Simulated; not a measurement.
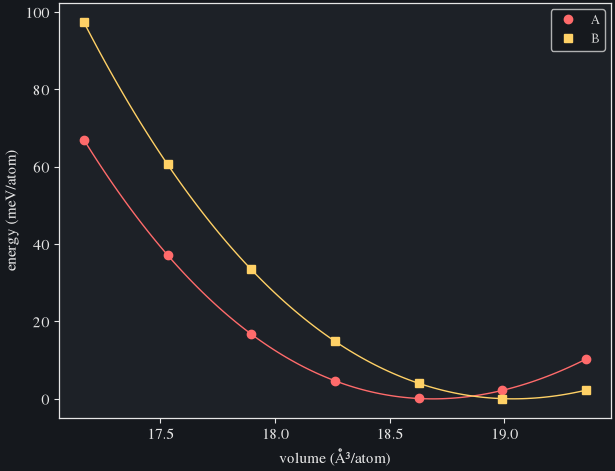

The figure compares two calculations of the energy against volume, each curve from its own zero. The first is for PtS₂, space group P-3m1 (No. 164).

The cell holds 3 atoms.

How it was computed, with an electronic-structure code: plane-wave DFT, no spin polarisation; energies at scaled volumes of the given cell, shape and fractions fixed, counted from the fit's minimum, third-order Birch-Murnaghan fit. Level: PBEsol.

- k mesh: 9×9×5
- occupations: Fermi–Dirac
- smearing width: 0.05 eV
- potentials: built-in PAW
- wave cutoff: 420 eV
- density cutoff: 1680 eV

In the second, the level changes from PBEsol to LDA.

Question: Which of A and B is the second calculation, and what did the change do?

Answer: A. The equilibrium volume falls from 19.04 to 18.69 Å³/atom (−1.8 %) and the bulk modulus rises from 139 to 147 GPa (+5.8 %).

For both, limits of the calculation: spin-orbit coupling left out, heavy elements; the atomic fractions, and in a volume scan the shape, are frozen while scaling, which makes layered, chain and framework solids too stiff.

V0 and the bulk modulus come from third-order Birch–Murnaghan fits.

Wall time of the runs with 3 atoms in the input: LDA single point (7 runs), 1.8 to 2 s each; PBEsol single point (7 runs), 2 to 3 s each; LDA equation of state, 13 s; PBEsol equation of state, 18 s. They ran on 2 threads of Intel Xeon at 2.7 GHz. Each time covers all that its run computed. The hosts were shared with other jobs. The program was a development build.
